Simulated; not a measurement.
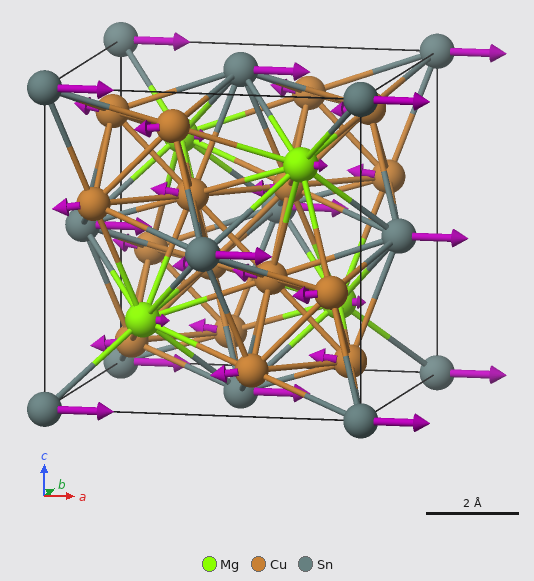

One vibrational mode of solid MgCu₄Sn at the zone centre. Displacements are drawn as purple arrows; their common scale and sign are arbitrary. Style: ball-and-stick. Shown: the conventional cell (4 times the calculation's cell), slightly off an axis. Lengths and directions refer to the drawn axes.

Theory: DFT PBE, scalar-relativistic, plane waves, PAW. Settings: plane-wave cutoff 420 eV; k-point mesh 10 × 10 × 10; occupations fermi dirac; smearing width 0.15 eV; no spin polarisation.

The frequencies depend somewhat on the k-mesh and the smearing.

Q: Describe the mode and give its frequency.

A: This is the T₂ mode (triply degenerate; one member of the set is drawn) at 113 cm⁻¹, optical level 2 of 6, counted from below, infrared- and Raman-active by symmetry. The kinetic energy is shared as Sn 65 %, Cu 34 %, Mg 1 %. The crystal is a metal, so free carriers screen the infrared response.

The PBE phonon run behind this took 3.9 min (wall time) on 2 threads of Intel Xeon 6975P-C (Granite Rapids), with a peak memory of 3.9 GiB. The host was shared, and the program was a development build.
